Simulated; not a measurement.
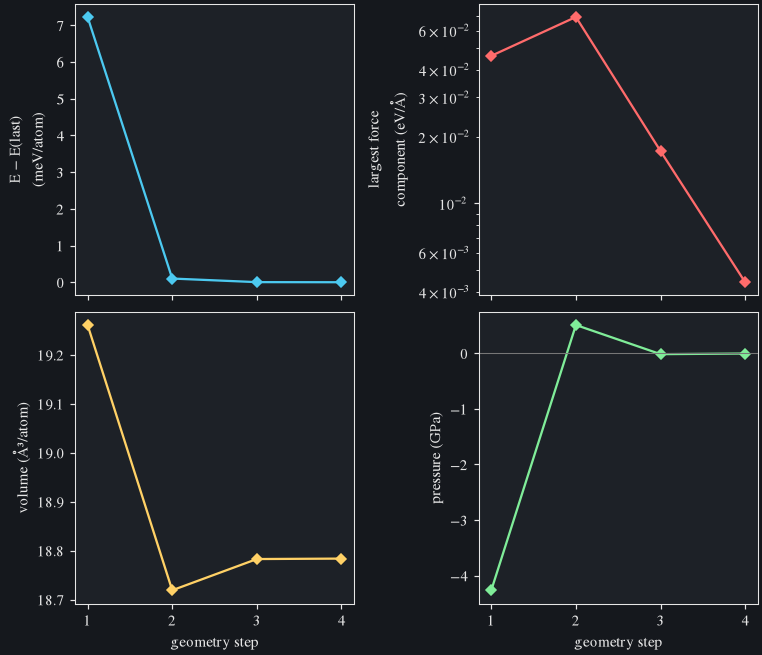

History of a geometry optimisation. Atoms and cell relax. A closing SCF on a freshly chosen basis isn't drawn.

Ta₂O₅ (I4/mmm, 7 atoms in the cell); the program, DFT r2SCAN, scalar-relativistic, plane waves, PAW; cutoff 500 eV, 8×8×8 k-mesh, Gaussian smearing of 0.02 eV.

> How did it end, and what did it gain?

The optimisation met its thresholds at geometry 4, counting the start as the first. The energy fell by about 7.2 meV/atom from the first step to the last. The largest force component goes from about 0.046 eV/Å at the start to 4 × 10⁻³ eV/Å at the end.

> Was the starting cell too large or too small?

The volume shrinks from 19.26 to 18.78 Å³ per atom (−2.5 %), overshooting to 18.72 at step 2, as the pressure goes from −4.3 GPa to about 0 GPa. The start was expanded.

A run of the r2SCAN cell relaxation behind this (7 atoms in its input) took 26 s on 2 threads of AMD EPYC 9R45 (Zen 5). The host was shared, and the program was a development build.
